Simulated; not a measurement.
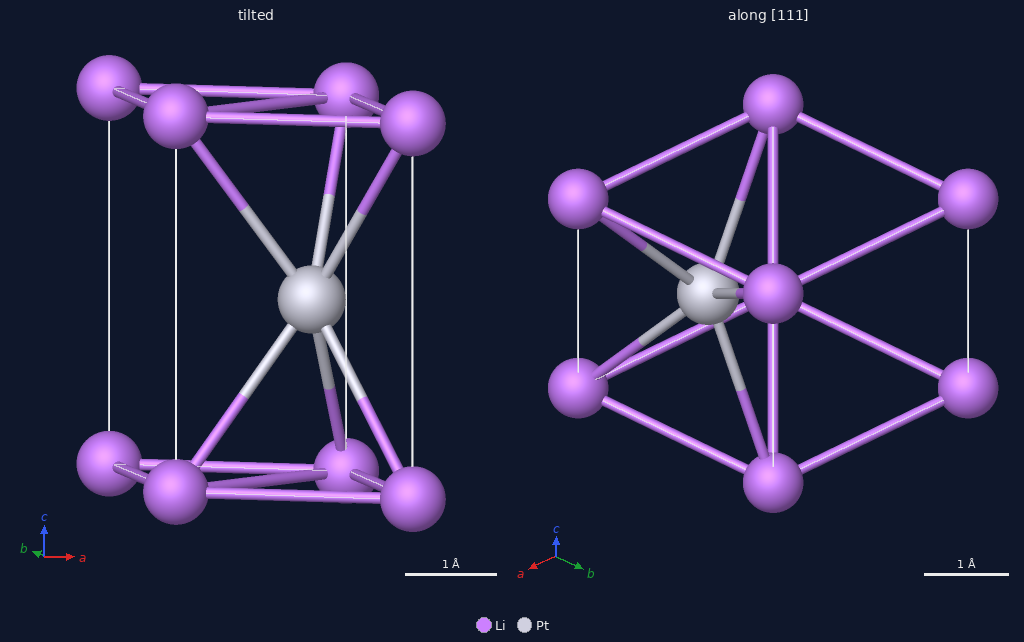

Shown here is a ball-and-stick view of the crystal, taken slightly off an axis and along [111]. The parallelepiped is the conventional unit cell. Cell: a = 2.710 Å, b = 2.710 Å, c = 4.198 Å, α = 90.00°, β = 90.00°, γ = 120.00°.

- The formula is LiPt.
- Space group P-6m2 (No. 187), lattice primitive hexagonal.
- Counting shared atoms by their share gives 1 Li, 1 Pt, or 2 atoms.
- The coordination shell of Li holds six Li and six Pt in an anticuboctahedral arrangement (about 2.7 Å to Li, 2.6 Å to Pt). About every Pt there are six Li and six Pt in an anticuboctahedral arrangement (about 2.6 Å to Li, 2.7 Å to Pt).
- The bonds build a three-dimensional framework.

Starting structure: a structure as deposited in the Crystallography Open Database. The cell was then strained or its atoms displaced on purpose. It was the input of a calculation with the program.

At this level of theory the cell isn't at rest (compressed, at 6 GPa), so its distances can differ from those at equilibrium, the more so the softer the solid.

Timing: the run behind this (2 atoms in its input) took 7.1 s (wall time) on one thread (processor not recorded). The program was a development build.
